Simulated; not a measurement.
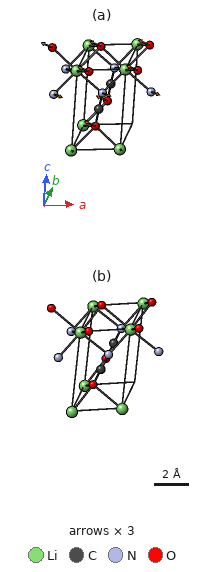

The structure of a crystal of LiCNO (set up in P1) before (top) and after (bottom) a relaxation, at one scale. The orange arrows give the displacements (the part carried along by the change of the cell is left out), 3 times their true length.

The picture is a ball-and-stick view of the cell of the calculation, reduced to other axes, seen from a free direction. Lengths and directions refer to the drawn axes.

Case: all atoms moved at random, sigma 0.05 Å for each component, cell strained at random, sigma 0.03; relaxed back.

Level of theory: DFT LDA, scalar-relativistic, plane waves, PAW.

Input
```yaml
crystal:
  lattice:
    - [1.5841414489, 0.7409851539, 4.6687498838]
    - [-1.4711879148, 0.7949565524, 4.620627149]
    - [0.1032173692, -1.8970815222, 4.7143125319]
  atoms:
    - { symbol: Li, position: [0.004706179, -0.0069733129, 0.0128778439] }
    - { symbol: C, position: [0.5022941898, 0.4911807549, 0.5013850902] }
    - { symbol: "N", position: [0.4242513986, 0.4056792446, 0.413120669] }
    - { symbol: O, position: [0.5687482326, 0.6101133134, 0.5726163969] }
basis:
  ecutwfc: 420
kpoints:
  mp_grid: { grid: [12, 12, 12] }
hamiltonian:
  xc: lda
scf:
  occupations: { method: gaussian, width: 0.05 }
output:
  forces: true
  stress: true
  eigenvalues: true
relax:
  adjacent_minimum: "off"
  f_tol: 0.01
  max_steps: 80
  cell: { stress_tol: 0.1 }
```

Command:
```bash
dft run input.yaml --threads 1 --pin off --max-ram 2560MiB --backend cpu --events-out ev --progress --plain --runs-dir out
```

Q: Summarise the run.

A: The run was cut off at its time limit before the relaxation converged, so the last structure is only a point on the way. The energy falls by 17.0 meV per atom in 6 accepted moves (7 points after the start). The largest force component goes from 1.2 to 0.073 eV/Å. The pressure goes from 5.22 to −0.06 GPa. The line search rejected the trial step at point 4 of the run, counted from 0. O4 moves most relative to the cell: 0.26 Å roughly along [−3 2 0]. Largest moves by element: O 0.26 Å, N 0.20 Å, Li 0.06 Å, C 0.02 Å. Cell: a 3.026 → 3.107 Å (+2.7 %), b 3.056 → 3.076 Å (+0.6 %), c 4.914 → 4.890 Å (−0.5 %), α 73.3° → 71.0°, β 88.9° → 84.5°, γ 61.7° → 61.0°. Volume +1.5 %. Some distances before and after: Li1–O4 2.054 → 2.296 Å, Li1–O4 (another image) 2.301 → 2.151 Å, Li1–N3 2.058 → 2.140 Å, Li1–N3 (another image) 2.141 → 2.079 Å. Among the angles between lasting bonds that change: Li1–O4–C2 124.8° → 105.6°, Li1–N3–C2 118.3° → 103.1°, Li1–O4–C2 120.4° → 129.9°. The space group stays P1 (No. 1). Cost: 12 min on 1 thread of Intel(R) Xeon(R) Processor @ 2.50GHz (Skylake/Cascade Lake) (shared host), peak memory 0.83 GiB.
